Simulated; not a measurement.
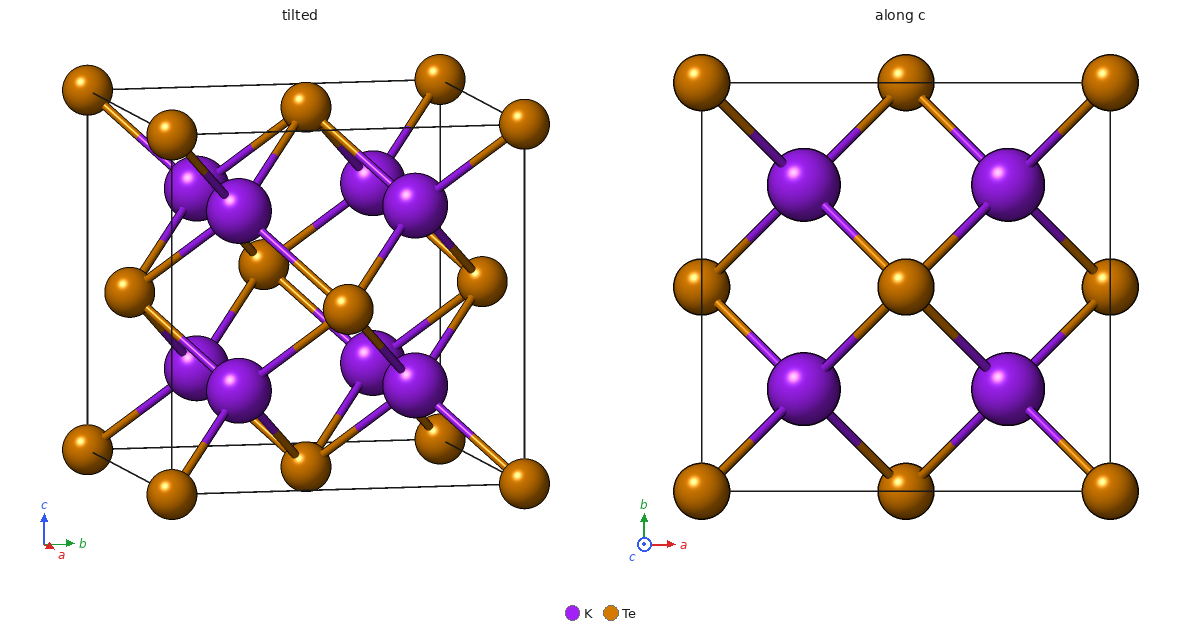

An orthographic ball-and-stick view of the structure, slightly off an axis and along the c axis. The parallelepiped is the conventional unit cell. Cell: a = 8.24 Å, b = 8.24 Å, c = 8.24 Å, α = 90.00°, β = 90.00°, γ = 90.00°.

The structure is a structure as deposited in the Crystallography Open Database, scaled to 103.2 % of the listed volume; no relaxation was done. It was the input of a calculation with the program.

Q: What is this?

A: The structure is one of K2Te. The atoms follow space group Fm-3m (No. 225); the Bravais lattice is face-centred cubic. The arrangement is known as antifluorite. Content of the cell: 8 K, 4 Te (Z = 4). K is coordinated by four Te in a tetrahedral arrangement at about 3.6 Å. Around each Te lie eight K in a cubic arrangement at about 3.6 Å. The bonds build a three-dimensional framework.

Level of theory and settings: DFT, PAW plane waves, r2SCAN, a 500 eV plane-wave basis, k-points about 0.22 Å⁻¹ apart, Methfessel-Paxton smearing of 0.041 eV, no spin polarisation.

Q: Classify it as metallic or gapped, with the value.

A: A semiconductor at this level, with a gap of 2.54 eV on the k-mesh.

Q: How are the electrons shared out in a Bader analysis?

A: K +0.78 e; Te -1.57 e.

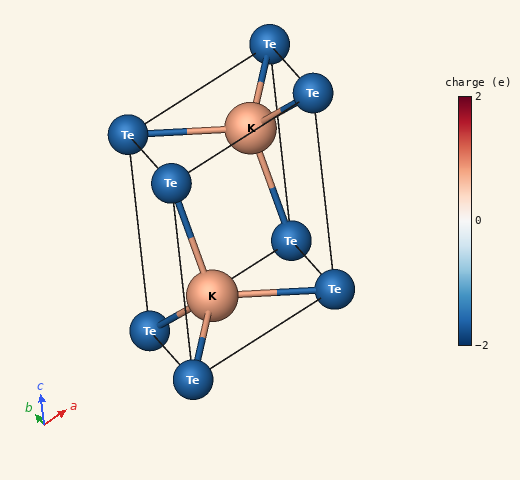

The atoms coloured by those charges. The run's cell of 3 atoms is drawn, so axes and origin can differ from the first picture.

Q: Has the structure come to rest?

A: Nearly. All forces vanish to within 0.01 eV/Å. The pressure is -0.3 GPa, so the cell would contract.

Time and hardware: the run behind this (3 atoms in its input) took 26 s (wall time) on one thread (processor not recorded). The program was a development build.
